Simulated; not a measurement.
# Run report: Sr, band-structure calculation

System: Sr (Im-3m, 1 atom in the cell).
Method: DFT, PBEsol, PAW with the program's default frozen-core files, scalar-relativistic, no spin polarisation.

The structure derives from an entry of the Crystallography Open Database. It belongs to a series of runs on one base structure; here: functional pbesol, PAW files. Figures and captions count atoms from 1; the log counts them from 0 in places.

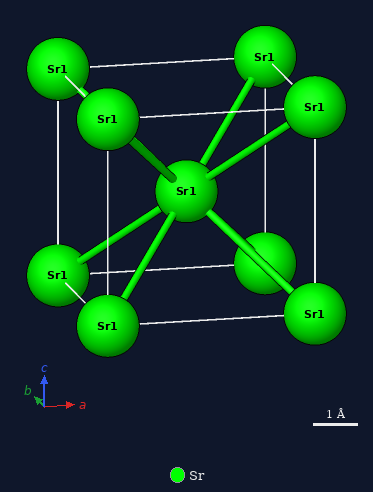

The structure as given in the input (ball-and-stick view of the cell 2 times as large as that of the calculation, set on its symmetry axes, seen slightly off an axis; atoms are numbered from 1 in the order of the input). An atom can appear more than once, as a periodic image. Near neighbours in the periodic cell (some may lie outside the picture): Sr has 8 Sr at 4.20 Å.

Input
```yaml
crystal:
  lattice:
    - [-2.425, 2.425, 2.425]
    - [2.425, -2.425, 2.425]
    - [2.425, 2.425, -2.425]
  atoms:
    - { symbol: Sr, position: [0.0, 0.0, 0.0] }
kpoints:
  mp_grid: { grid: [12, 12, 12] }
  band_path:
    path:
      - [0.0, 0.0, 0.0]
      - [0.5, -0.5, 0.5]
      - [0.0, 0.0, 0.5]
      - [0.0, 0.0, 0.0]
      - [0.25, 0.25, 0.25]
      - [0.5, -0.5, 0.5]
      - [0.25, 0.25, 0.25]
      - [0.0, 0.0, 0.5]
    npoints: 5
scf:
  occupations: { method: fermi_dirac, width: 0.05 }
hamiltonian:
  xc: pbesol
  pseudopotentials: { kind: paw }
output:
  forces: true
  stress: true
  eigenvalues: true
  efg: { contact_densities: true }
  write_density: true
  write_potential: true
  elf: true
  volumetric_format: npy
```

Hardware: 1 thread of Arm Neoverse V2, 24 GiB of memory available, shared host.

Launch command:
```bash
dft run input.yaml --threads 1 --pin off --max-ram 2048MiB --backend cpu --events-out ev --progress --plain --runs-dir out
```

Output
```
Sr: output.efg is read without spin–orbit coupling, which moves field gradients at and beside such atoms by some per cent and up to a factor of two; PAW files take it under magnetization.noncollinear and magnetization.spin_orbit
Engine: dft, aarch64-unknown-linux-gnu
Pseudopotentials: kind: paw
Pseudopotential: Sr, paw, valence charge 10, recommended cutoff 420 eV (normal), Sr.paw
Functional definition: PBEsol
  exchange = pbesol_x
  correlation = pbesol_c
Crystal: 1 atoms, lattice volume = 57.042 Å³
Basis set: ecut = 420 eV, 1061 PW (Γ), exchange–correlation on 60×60×60 points (8 copies of the dense FFT grid, shifted against one another)
Bands: 9, of which v1, the nominal top of the filled ones, is band 5 counted from 1 (4 counted from 0)
Symmetry: 48 space group operations
Space group: Im-3m (ITA 229), of the structure as read, at distance tolerance 3.8e-5 Å
k-points: 72 of 1728
Non-local potential: Sr, projectors of the file, l = 0: 3, l = 1: 2, l = 2: 2
PAW form: soft (Blöchl's): semilocal exchange-correlation on the pseudo side does not see the compensation charge
PAW frozen core: Sr, regenerated for the run's functional, and the local potential with it (the file was generated under x = pbe(κ = 0.804, μ = 0.2195149727645171), c = pbe(β = 0.06672455060314922))
PAW one-centre angular grid: Sr, 110 points (default); XC on 64 Gauss nodes
Initial density: superposition of atomic densities (neutral atoms: chi_scale 0, normalization atom), corrected by the library's trained network
Initial wavefunctions: pseudopotential atomic-orbital guess
Functional: x = pbesol(κ = 0.804, μ = 0.12345679012345678), c = pbesol(β = 0.046)
SCF iter   1: F=—  HF=-3492.190643 eV  |F-HF|=—  |Δ(HF+E_count)|=         —  Δρ=1.26e-3  dr2=4.01e-4  ethr=1.77e-3  ⟨swp⟩=7.3  Hψ=5746  notcnv=0
preconditioner: auto → Kerker (q_TF=auto, 2.041 Å⁻¹)  [metal: Δε(μ)=0.022 eV  Ē_g=3.449 eV  σ=0.050 eV  W_gap=0.11  n_scr=12 (ndim 8)  ℏωp=7.0 eV  f_vac=0.000  D(μ)=1.41/eV (n_scr^D=12)]
SCF iter   2: F=—  HF=-3492.191197 eV  |F-HF|=—  |Δ(HF+E_count)|=   5.53e-4  Δρ=5.55e-4  dr2=9.05e-5  ethr=4.01e-6  ⟨swp⟩=3.2  Hψ=1872  notcnv=0
SCF iter   3: F=—  HF=-3492.191258 eV  |F-HF|=—  |Δ(HF+E_count)|=   6.17e-5  Δρ=1.32e-4  dr2=6.32e-6  ethr=9.05e-7  ⟨swp⟩=1.8  Hψ=713  notcnv=0
SCF iter   4: F=—  HF=-3492.191261 eV  |F-HF|=—  |Δ(HF+E_count)|=   2.41e-6  Δρ=1.62e-5  dr2=1.24e-7  ethr=6.32e-8  ⟨swp⟩=2.0  Hψ=744  notcnv=0
iter 5 did not close the SCF: its close was put off for the readings that it lacked (scf_convergence_deferred on its scf_iter line)
SCF iter   5: F=-3492.191261 eV  HF=-3492.191261 eV  |F-HF|=1.57e-9  |Δ(HF+E_count)|=   1.24e-7  Δρ=4.16e-6  dr2=7.77e-9  ethr=1.24e-9  ⟨swp⟩=2.8  Hψ=1060  notcnv=0
SCF iter   6: F=-3492.191261 eV  HF=-3492.191261 eV  |F-HF|=4.77e-11  |Δ(HF+E_count)|=   1.79e-9  Δρ=8.44e-7  dr2=2.53e-10  ethr=7.77e-11  ⟨swp⟩=6.8  Hψ=4164  notcnv=0
SCF 1 converged in 6 iterations: F = -3492.191261 eV  dr2 = 2.53e-10
  greatest PAW one-centre occupation: 0.988 electrons in one spin orbital (limit 2), on the Sr atom at site 0 (counted from 0), in its partial waves of l = 0
NSCF: frozen V_eff on 36 k-points
SCF converged after 6 iterations
Free energy (F): -3492.191261 eV
Harris-Foulkes:  -3492.191261 eV  (|F-HF|=4.77e-11)
Internal energy: -3492.179378 eV  (E = F + TS)
E sigma→0 (E₀):  -3492.185319 eV
Entropy (-TS):   -0.011883 eV (-11.883 meV/atom)
Fermi energy:    4.761170 eV
--- Per-component energies (eV) ---
  E_band       = -139.663118
  E_kinetic    = 240.967377
  E_local      = -782.071229  (includes V_loc(G=0)·N_el)
  E_nonlocal   = 204.198884
  E_hartree    = 198.590375
  E_xc         = -169.196476
  E_vxc        = -158.231238  (∫ρ·V_xc dr)
  E_paw        = -2644.558618  (= ΣΔE_a)
  E_vpaw       = -41.707897  (= ΣTr[D̂ρ^β])
  E_aug_tail   = -0.000001  (compensation charges beyond the density's cutoff)
  E_ewald      = -540.244036
  E_core_change = 0.134347  (= ΣΔE_core)
  E_smearing   = -0.011883  (= −TS)
  E_closure    = 0.000000  (closes the sum)
  Σ components = -3492.191261   (vs F -3492.191261, Δ=0.00e0)
--- Forces (eV/Å), atoms counted from 1 ---
  atom   1  Sr     0.00000000    -0.00000000     0.00000000
  max |Σ_I F_I| component: 9.86e-32 eV/Å
--- Stress (GPa, compression-positive) ---
       -1.144792       0.000000      -0.000000
        0.000000      -1.144792       0.000000
        0.000000      -0.000000      -1.144792
  P = ⅓ Tr σ = -1.1448 GPa (-11.448 kbar)
--- PAW observables at the nuclei: V_zz in 10²¹ V/m², potentials from the cell's mean, atoms counted from 1 ---
  atom   1  Sr V_zz =    +0.000000   η = 0.0000   by run symmetry: forbidden
            electrostatic potential = -5503.221114 V   contact ρ = 400403.839762 e/Å³
--- Band table (eV; the first three rows and the last of 72) ---
  k-point 0: bands = ["-31.8536", "-13.7580", "-13.7580", "-13.7580", "1.1420", "7.0604", "7.0604", "7.0604", "8.3575"]
  k-point 1: bands = ["-31.8527", "-13.7702", "-13.7620", "-13.7580", "1.2564", "6.9588", "6.9879", "7.1697", "8.2078"]
  k-point 2: bands = ["-31.8504", "-13.8031", "-13.7730", "-13.7580", "1.5896", "6.6781", "6.7100", "7.4932", "8.0567"]
  k-point 71: bands = ["-31.8306", "-13.8852", "-13.8852", "-13.8852", "4.6583", "4.6583", "8.1726", "8.1726", "8.1726"]
```

File rho_z.tsv
```
# z_ang	rho[e/angstrom^3]
# format = dft-planar-average/11
# lattice	-2.425000000	2.425000000	2.425000000
# lattice	2.425000000	-2.425000000	2.425000000
# lattice	2.425000000	2.425000000	-2.425000000
# sites	1
# site	38	0.000000000	0.000000000	0.000000000
0.000000	3.940730e-1
0.140007	3.911556e-1
0.280015	3.789882e-1
0.420022	3.511034e-1
0.560030	3.053593e-1
0.700037	2.475542e-1
0.840045	1.884131e-1
0.980052	1.375627e-1
1.120060	9.965190e-2
1.260067	7.441671e-2
1.400074	5.898692e-2
1.540082	5.008773e-2
1.680089	4.514658e-2
1.820097	4.250810e-2
1.960104	4.123667e-2
2.100112	4.086151e-2
2.240119	4.123667e-2
2.380126	4.250810e-2
2.520134	4.514658e-2
2.660141	5.008773e-2
2.800149	5.898692e-2
2.940156	7.441671e-2
3.080164	9.965190e-2
3.220171	1.375627e-1
3.360179	1.884131e-1
3.500186	2.475542e-1
3.640193	3.053593e-1
3.780201	3.511034e-1
3.920208	3.789882e-1
4.060216	3.911556e-1
```

File v_z.tsv
```
# z_ang	v_es[eV]	v_tot[eV]
# format = dft-planar-average/11
# xc	pbesol
# density_cutoff_ev	1680
# datasets	Sr=:simpson_from_first_knot:soft:shift=-676267
# lattice	-2.425000000	2.425000000	2.425000000
# lattice	2.425000000	-2.425000000	2.425000000
# lattice	2.425000000	2.425000000	-2.425000000
# sites	1
# site	38	0.000000000	0.000000000	0.000000000
0.000000	-9.102266e0	-1.855879e1
0.140007	-8.638141e0	-1.802724e1
0.280015	-7.318874e0	-1.651516e1
0.420022	-5.355669e0	-1.425768e1
0.560030	-3.064935e0	-1.160320e1
0.700037	-8.011953e-1	-8.937509e0
0.840045	1.141263e0	-6.577186e0
0.980052	2.619540e0	-4.683367e0
1.120060	3.670555e0	-3.241803e0
1.260067	4.438835e0	-2.136588e0
1.400074	5.048388e0	-1.266794e0
1.540082	5.531500e0	-6.045099e-1
1.680089	5.887603e0	-1.463450e-1
1.820097	6.134386e0	1.335582e-1
1.960104	6.280439e0	2.728408e-1
2.100112	6.328859e0	3.133401e-1
2.240119	6.280439e0	2.728408e-1
2.380126	6.134386e0	1.335582e-1
2.520134	5.887603e0	-1.463450e-1
2.660141	5.531500e0	-6.045099e-1
2.800149	5.048388e0	-1.266794e0
2.940156	4.438835e0	-2.136588e0
3.080164	3.670555e0	-3.241803e0
3.220171	2.619540e0	-4.683367e0
3.360179	1.141263e0	-6.577186e0
3.500186	-8.011953e-1	-8.937509e0
3.640193	-3.064935e0	-1.160320e1
3.780201	-5.355669e0	-1.425768e1
3.920208	-7.318874e0	-1.651516e1
4.060216	-8.638141e0	-1.802724e1
```

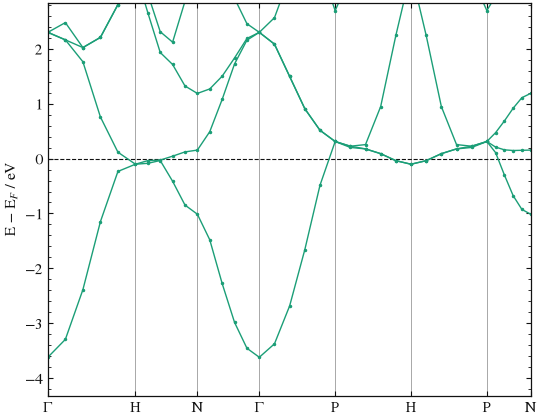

Band structure along Γ–H–N–Γ–P–H–P–N, with energies from the Fermi level. Bands cross the Fermi level: a metal at this level of theory.

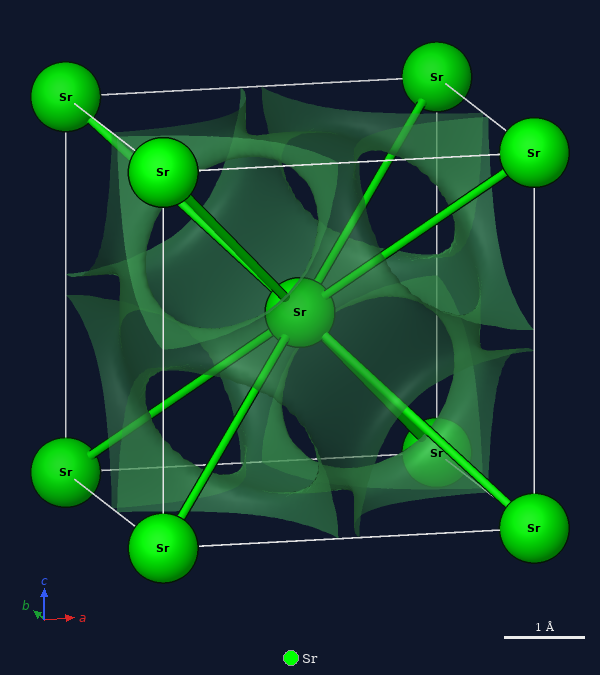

Isosurface of the electron localisation function at 0.5 (green), seen slightly off an axis. Core shells and regions of very low density are left out. Sticks mark near contacts. The outline is the cell set on symmetry axes. Values along some short contacts: Sr–Sr (4.20 Å): the ELF is about 0.25 at the midpoint; no shared electron pair. The plotted fields are those of the smooth pseudo-waves, so they aren't physical inside the PAW spheres.

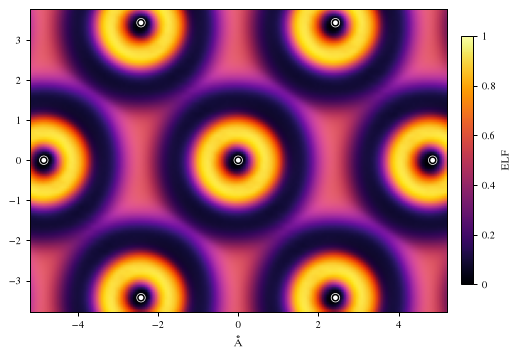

ELF on the (11̄0) plane of the conventional cell. Circles mark the nuclei in the plane (Sr). Sr–Sr (4.20 Å): the ELF is about 0.25 at the midpoint (no shared electron pair). The ELF has a maximum of about 0.55 in the space between the atoms. The strong features right at Sr lie inside the PAW spheres (semicore, d or f shells) and say nothing about bonding.

Results in brief

- outcome: converged
- space group (tolerance 0.01 Å): Im-3m (229)
- electrons treated: 10
- free energy: −3492.1913 eV
- Fermi energy: 4.761 eV
- pressure: −1.14 GPa
- field gradient V_zz (10²¹ V/m²): zero at all sites
- electronic character: metal
- largest force (length of the vector): under 0.001 eV/Å
- wall time: 3.6 s
- peak memory: 0.33 GiB

Notes

Warnings of the run: the field gradients leave out spin–orbit coupling.
